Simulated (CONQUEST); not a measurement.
## A series of single points on RhH

System: RhH (Fm-3m, 4 atoms in the cell).
Method: Kohn-Sham DFT of a periodic cell, PBE, PseudoDojo NC PBE, no spin polarisation (CONQUEST 1.3).

The 7 runs differ only in the geometry, by an even scaling of the cell at fixed fractional positions. The structure derives from a Materials Project entry.

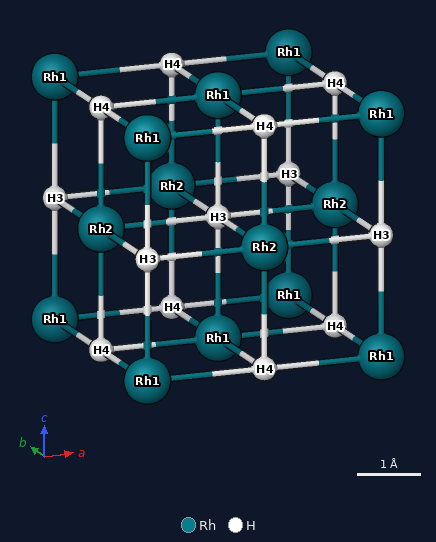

Figure 1. The structure of run 4 (ball-and-stick view of the cell 2 times as large as that of the calculation, set on its symmetry axes, seen slightly off an axis; atoms are numbered from 1 in the order of the input).

## Input of run 4
```
IO.Title HRh
IO.Coordinates coords.dat
IO.FractionalAtomicCoords T
IO.Iprint 2
IO.Iprint_init 1
General.NumberOfSpecies 2
General.PseudopotentialType hamann
AtomMove.TypeOfRun static
AtomMove.FullStress T
Grid.PointsAlongX 32
Grid.PointsAlongY 32
Grid.PointsAlongZ 40
DM.SolutionMethod diagon
Diag.MPMesh T
Diag.GammaCentred T
Diag.MPMeshX 9
Diag.MPMeshY 9
Diag.MPMeshZ 7
Diag.kT 0.00183747
minE.SCTolerance 1e-6
SC.MaxIters 100
IO.AtomChargeOutput T
%block ChemicalSpeciesLabel
1 102.910 Rh
2 1.010 H
%endblock
```

Command:
```bash
Conquest
```

Lattice vectors (Å) and fractional positions of run 4:
```
   2.846075    0.000000    0.000000
   0.000000    2.846075    0.000000
   0.000000    0.000000    4.024958
Rh  0.000000  0.000000  0.000000
Rh  0.500000  0.500000  0.500000
H   0.000000  0.000000  0.500000
H   0.500000  0.500000  0.000000
```

Run 5 has the same physical settings and fractional positions; its lattice vectors (Å) are:
```
   2.864924    0.000000    0.000000
   0.000000    2.864924    0.000000
   0.000000    0.000000    4.051614
```

## Results, with one run withheld

```tsv
run	volume per atom (Å³)	free energy per atom, from the lowest run given (meV)	pressure (GPa)
1	7.662	44.03	23.14
2	7.825	23.60	17.29
3	7.988	9.11	11.29
4	8.151	0.71	5.56
5	8.314	?	?
6	8.477	0.00	−4.21
7	8.640	5.38	−6.57
```

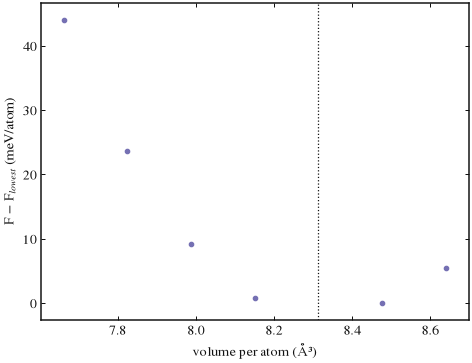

Figure 2. Free energy per atom of the runs given; the dotted line marks run 5.

Estimate the energy of run 5 from the others.

A cubic polynomial in V^(−2/3) (the Birch–Murnaghan form), fitted to the 6 runs given, misses them by at most 0.29 meV per atom. With x = V^(−2/3) − 0.24770 Å⁻², it reads F = 2.4461 + 2036.4 x + 2.349e+05 x² + 5.7032e+05 x³ (meV per atom). At run 5 it gives −1.98 meV per atom, and the run itself gives −2.30. The slope of the fit gives a pressure −dF/dV of 0.53 GPa there, and the run prints 0.12 GPa. The two needn't agree exactly: the fit is approximate, and the printed stress carries an error of its own. The fit has its minimum at 8.333 Å³ per atom, where V d²F/dV² gives 230 GPa: the bulk modulus at this level, since symmetry fixes the shape and the positions.

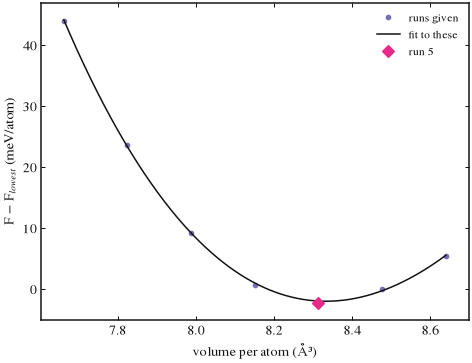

Figure 3. The fit and the withheld run.

## Some lines of the output (run 5)
```
[...]
          DFT Total Energy                 :      -235.663304635460122 Ha
          Free Energy (E-TS)               :      -235.721580585143329 Ha
          DFT Total Energy                 :      -235.714235039753561 Ha
          Free Energy (E-TS)               :      -235.719189390464521 Ha
          DFT Total Energy                 :      -235.717765777764185 Ha
          Free Energy (E-TS)               :      -235.719167457544472 Ha
          DFT Total Energy                 :      -235.717771794461669 Ha
          Free Energy (E-TS)               :      -235.719167484385622 Ha
          DFT Total Energy                 :      -235.717772058359401 Ha
          Free Energy (E-TS)               :      -235.719167157326467 Ha
          DFT Total Energy                 :      -235.717771778282895 Ha
      | Free Energy as E-TS      =      -235.719167157326467 Ha
      |* DFT total energy        =      -235.717771778282895 Ha
    force: Average pressure:      0.12110140 GPa
```

Notes: With a small basis of atomic orbitals these values can differ much from converged plane-wave results.

Timing: 7 timed runs behind this (PBE equation of state) needed 72 to 80 s of wall time each (median 73 s), on one thread of AMD EPYC 9R45 (Zen 5). The hosts were shared, so the times are rough.
